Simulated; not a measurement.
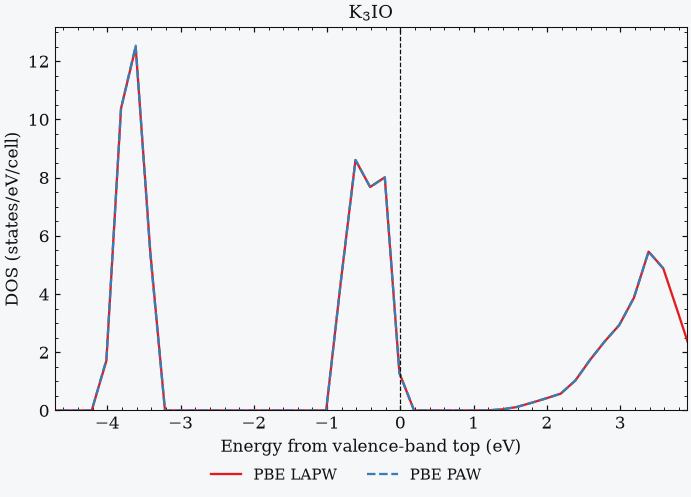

Total densities of states of K$_{3}$IO, space group Pm-3m (No. 221), 5 atoms in the cell, by two methods on the same cell. Each is counted from its own valence-band top.

Question: How do the methods compare?

Answer: The gap hardly changes: PBE LAPW gives a gap of 1.14 eV and PBE PAW gives a gap of 1.14 eV.

Settings. PBE LAPW: DFT, PBE, all-electron LAPW, scalar-relativistic, no spin polarisation, 5×5×5 k mesh, Fermi-Dirac smearing of 0.02 eV. PBE PAW: DFT, PBE, PAW with the program's default frozen-core files, scalar-relativistic, no spin polarisation, 5×5×5 k mesh, 420 eV cutoff, Fermi-Dirac smearing of 0.02 eV.

Spin-orbit coupling is left out, which matters for I.

Of two timed runs behind this (inputs of 5 atoms), the shorter took 14 s of wall time and the longer 33 s, on 2 threads (processor not recorded). The program was a development build.
